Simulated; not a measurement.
Consider AlNi$_{2}$.

```
CELL_PARAMETERS angstrom
3.93632 0.00000 0.00000
-1.96816 3.40895 0.00000
0.00000 0.00000 4.85186
ATOMIC_POSITIONS crystal
Al 0.33333 0.66667 0.19238
Al 0.66667 0.33333 0.80762
Ni 0.33333 0.66667 0.68665
Ni 0.66667 0.33333 0.31335
Ni 0.00000 0.00000 0.50000
Ni 0.00000 0.00000 0.00000
```

Space group P-3m1; a cell that goes back to a database of computed crystals (as listed there, or changed since), not necessarily the ambient phase; computed without spin polarisation.

Theory: DFT LDA, scalar-relativistic, plane waves, PAW.

Q: Predict the valence pseudo-density and electron localisation function between the atoms.

A: Al–Ni (2.40 Å): the density is about 0.33 e/Å³ at the midpoint; the ELF is about 0.35 at the midpoint.
Al–Ni (2.45 Å): ρ is about 0.32 e/Å³ halfway; the ELF is about 0.40 at the midpoint.

Q: Metal or insulator at this level of theory?

A: It is gapless in this calculation (a metal or semimetal).

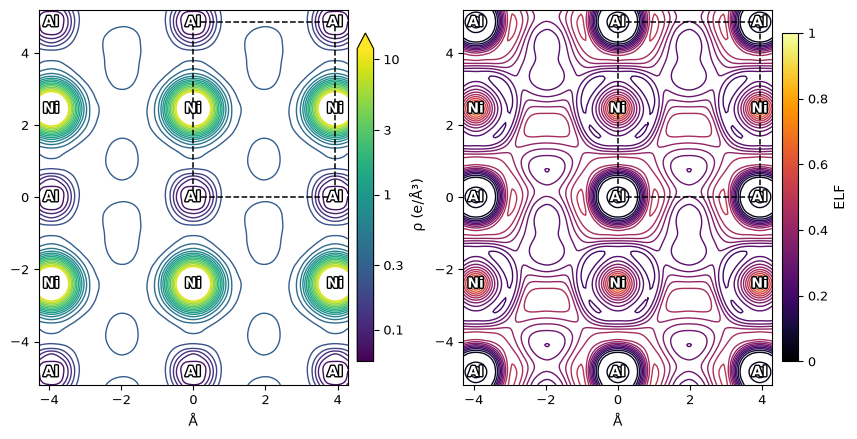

Computed valence pseudo-density and electron localisation function on the (010) plane of the conventional cell, in this order. 

The density is the valence pseudo-density of a PAW calculation; it isn't the true density close to the nuclei.

Cost: a run of the LDA cell relaxation behind this (6 atoms in its input) took 63 s (wall time) on 2 threads of Arm Neoverse V2, with a peak memory of 0.56 GiB. Command: `dft run input.yaml --threads 2 --pin off --max-ram 6144MiB --backend cpu --events-out ev --progress --plain --runs-dir out`. The host was shared with other jobs. The program was a development build.
